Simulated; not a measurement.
**CaF₂: field-gradient calculation**

CaF₂ (Fm-3m, 3 atoms in the cell), computed with DFT, PBE, PAW with the program's default frozen-core files, scalar-relativistic, no spin polarisation.

The structure derives from an entry of the Crystallography Open Database. Its volume is 1.04 times that of the source entry. It belongs to a series of runs on one base structure; here: volume scaled by 1.04, PAW files. Figures and captions count atoms from 1; the log counts them from 0 in places.

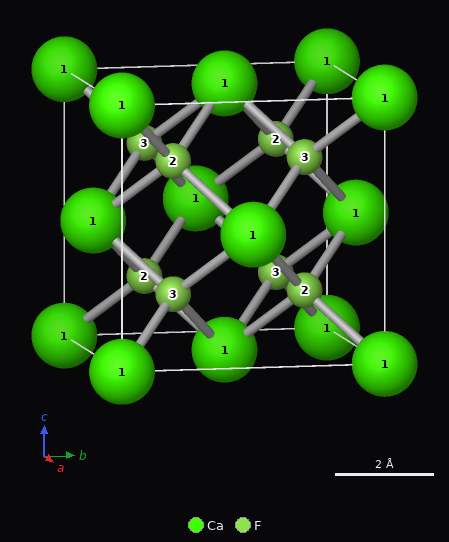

The structure as given in the input (ball-and-stick view of the cell 4 times as large as that of the calculation, set on its symmetry axes, seen slightly off an axis; atoms are numbered from 1 in the order of the input).

Input
```yaml
crystal:
  lattice:
    - [0.0, 2.7671916217, 2.7671916217]
    - [2.7671916217, 0.0, 2.7671916217]
    - [2.7671916217, 2.7671916217, 0.0]
  atoms:
    - { symbol: Ca, position: [0.0, 0.0, 0.0] }
    - { symbol: F, position: [0.25, 0.25, 0.25] }
    - { symbol: F, position: [0.75, 0.75, 0.75] }
kpoints:
  mp_grid: { grid: [8, 8, 8] }
scf:
  occupations: { method: fermi_dirac, width: 0.02 }
hamiltonian:
  xc: pbe
  pseudopotentials: { kind: paw }
output:
  forces: true
  stress: true
  eigenvalues: true
  efg: { contact_densities: true }
```

Machine: 1 thread of Intel Xeon (Sapphire Rapids), 64 GiB of memory available, shared host.

Launched with:
```bash
dft run input.yaml --threads 1 --pin off --max-ram 4096MiB --backend cpu --events-out ev --progress --plain --runs-dir out
```

Output
```
Engine: dft, x86_64-unknown-linux-gnu
Pseudopotentials: kind: paw
Pseudopotential: Ca, paw, valence charge 10, recommended cutoff 420 eV (normal), Ca.paw
Pseudopotential: F, paw, valence charge 7, recommended cutoff 420 eV (normal), F.paw
Functional definition: PBE
  parameter kappa = 0.804
  parameter beta = 0.06672455060314922
  exchange = pbe_x(kappa = kappa, mu = beta*pi^2/3)
  correlation = pbe_c(beta = beta)
Crystal: 3 atoms, lattice volume = 42.379 Å³
Basis set: ecut = 420 eV, 869 PW (Γ), exchange–correlation on 54×54×54 points (8 copies of the dense FFT grid, shifted against one another)
Bands: 16, of which v1, the nominal top of the filled ones, is band 12 counted from 1 (11 counted from 0)
Symmetry: 48 space group operations
Space group: Fm-3m (ITA 225), of the structure as read, at distance tolerance 3.5e-5 Å
k-points: 29 of 512
Non-local potential: Ca, projectors of the file, l = 0: 3, l = 1: 2, l = 2: 2
Non-local potential: F, projectors of the file, l = 0: 2, l = 1: 2, l = 2: 1
PAW form: soft (Blöchl's): semilocal exchange-correlation on the pseudo side does not see the compensation charge
PAW one-centre angular grid: Ca, 110 points (default); XC on 64 Gauss nodes
PAW one-centre angular grid: F, 110 points (default); XC on 64 Gauss nodes
Initial density: superposition of atomic densities (neutral atoms: chi_scale 0, normalization atom), corrected by the library's trained network
Initial wavefunctions: pseudopotential atomic-orbital guess
Functional: x = pbe(κ = 0.804, μ = 0.2195149727645171), c = pbe(β = 0.06672455060314922)
SCF iter   1: F=—  HF=-3439.809073 eV  |F-HF|=—  |Δ(HF+E_count)|=         —  Δρ=6.34e-4  dr2=8.85e-5  ethr=1.77e-3  ⟨swp⟩=7.1  Hψ=2899  notcnv=0
preconditioner: auto → none  [insulator: Δε(μ)=7.067 eV  Ē_g=18.219 eV  σ=0.020 eV  W_gap=1.00  n_scr=14 (ndim 8)  ℏωp=26.8 eV  f_vac=0.129  D(μ)=0.00/eV (n_scr^D=0)  ε∞_Penn≈3.2]
SCF iter   2: F=—  HF=-3439.809115 eV  |F-HF|=—  |Δ(HF+E_count)|=   4.24e-5  Δρ=9.20e-4  dr2=2.74e-4  ethr=3.69e-7  ⟨swp⟩=2.7  Hψ=1155  notcnv=0
SCF iter   3: F=—  HF=-3439.809076 eV  |F-HF|=—  |Δ(HF+E_count)|=   3.94e-5  Δρ=3.90e-4  dr2=5.44e-5  ethr=3.69e-7  ⟨swp⟩=2.0  Hψ=638  notcnv=0
SCF iter   4: F=—  HF=-3439.809111 eV  |F-HF|=—  |Δ(HF+E_count)|=   3.55e-5  Δρ=5.17e-5  dr2=4.49e-7  ethr=2.27e-7  ⟨swp⟩=2.1  Hψ=673  notcnv=0
SCF iter   5: F=—  HF=-3439.809114 eV  |F-HF|=—  |Δ(HF+E_count)|=   2.87e-6  Δρ=2.74e-5  dr2=2.50e-7  ethr=1.87e-9  ⟨swp⟩=2.0  Hψ=812  notcnv=0
SCF iter   6: F=—  HF=-3439.809114 eV  |F-HF|=—  |Δ(HF+E_count)|=   2.51e-8  Δρ=1.80e-5  dr2=1.14e-7  ethr=1.04e-9  ⟨swp⟩=1.0  Hψ=464  notcnv=0
SCF iter   7: F=-3439.809114 eV  HF=-3439.809114 eV  |F-HF|=2.55e-8  |Δ(HF+E_count)|=   2.36e-8  Δρ=8.51e-6  dr2=2.82e-8  ethr=4.17e-10  ⟨swp⟩=4.0  Hψ=1362  notcnv=0
SCF 1 converged in 7 iterations: F = -3439.809114 eV  dr2 = 2.82e-8
  greatest PAW one-centre occupation: 0.995 electrons in one spin orbital (limit 2), on the Ca atom at site 0 (counted from 0), in its partial waves of l = 0
SCF converged after 7 iterations
Free energy (F): -3439.809114 eV
Harris-Foulkes:  -3439.809114 eV  (|F-HF|=2.55e-8)
Internal energy: -3439.809114 eV  (E = F + TS)
E sigma→0 (E₀):  -3439.809114 eV
Fermi energy:    6.505256 eV
--- Per-component energies (eV) ---
  E_band       = -196.012444
  E_kinetic    = 692.633097
  E_local      = -1820.706023  (includes V_loc(G=0)·N_el)
  E_nonlocal   = 209.945049
  E_hartree    = 648.445006
  E_xc         = -298.707892
  E_vxc        = -378.131041  (∫ρ·V_xc dr)
  E_paw        = -1259.394910  (= ΣΔE_a)
  E_vpaw       = -196.643263  (= ΣTr[D̂ρ^β])
  E_aug_tail   = 0.004090  (compensation charges beyond the density's cutoff)
  E_ewald      = -1612.027532
  E_smearing   = -0.000000  (= −TS)
  E_closure    = 0.000000  (closes the sum)
  Σ components = -3439.809114   (vs F -3439.809114, Δ=0.00e0)
--- Forces (eV/Å), atoms counted from 1 ---
  atom   1  Ca    -0.00000000     0.00000000    -0.00000000
  atom   2  F      0.00000000     0.00000000    -0.00000000
  atom   3  F      0.00000000     0.00000000    -0.00000000
  max |Σ_I F_I| component: 8.10e-18 eV/Å
--- Stress (GPa, compression-positive) ---
       -0.958573       0.000000       0.000000
        0.000000      -0.958573      -0.000000
        0.000000      -0.000000      -0.958573
  P = ⅓ Tr σ = -0.9586 GPa (-9.586 kbar)
--- PAW observables at the nuclei: V_zz in 10²¹ V/m², potentials from the cell's mean, atoms counted from 1 ---
  atom   1  Ca V_zz =    +0.000000   η = 0.0000   by run symmetry: forbidden
            electrostatic potential = -2213.398176 V   contact ρ = 41252.279328 e/Å³
  atom   2  F  V_zz =    +0.000000   η = 0.0000   by run symmetry: forbidden
            electrostatic potential = -737.442598 V   contact ρ = 3126.558428 e/Å³
  atom   3  F  V_zz =    +0.000000   η = 0.0000   by run symmetry: forbidden
            electrostatic potential = -737.442598 V   contact ρ = 3126.558428 e/Å³
--- Band table (eV; the first three rows and the last of 29) ---
  k-point 0: bands = ["-33.2725", "-16.8782", "-16.1691", "-14.2096", "-14.2096", "-14.2096", "0.9705", "0.9705", "0.9705", "2.7050", "2.7050", "2.7050", "10.0227", "11.9672", "11.9672", "13.8695"]
  k-point 1: bands = ["-33.2686", "-16.9153", "-16.2046", "-14.2148", "-14.2148", "-14.1451", "1.0360", "1.0360", "1.0861", "2.5335", "2.6380", "2.6380", "10.4138", "11.9959", "11.9959", "13.7297"]
  k-point 2: bands = ["-33.2593", "-16.9777", "-16.3203", "-14.2271", "-14.2271", "-13.9840", "1.2094", "1.2094", "1.3589", "2.1726", "2.4648", "2.4648", "11.3104", "12.0651", "12.0651", "13.5053"]
  k-point 28: bands = ["-33.2374", "-16.8628", "-16.8628", "-14.2981", "-13.8962", "-13.8962", "0.8041", "0.9168", "1.9552", "1.9552", "2.6941", "2.8690", "11.2736", "12.5032", "12.6480", "12.6480"]
```

Summary

| quantity | value |
| --- | --- |
| outcome | converged |
| space group (tolerance 0.01 Å) | Fm-3m (225) |
| electrons treated | 24 |
| free energy | −3439.8091 eV |
| Fermi energy | 6.505 eV |
| gap on the k-point mesh | 7.07 eV |
| pressure | −0.96 GPa |
| field gradient V_zz (10²¹ V/m²) | zero at all sites |
| largest force (length of the vector) | under 0.001 eV/Å |
| wall time | 1.6 s |
| peak memory | 0.35 GiB |
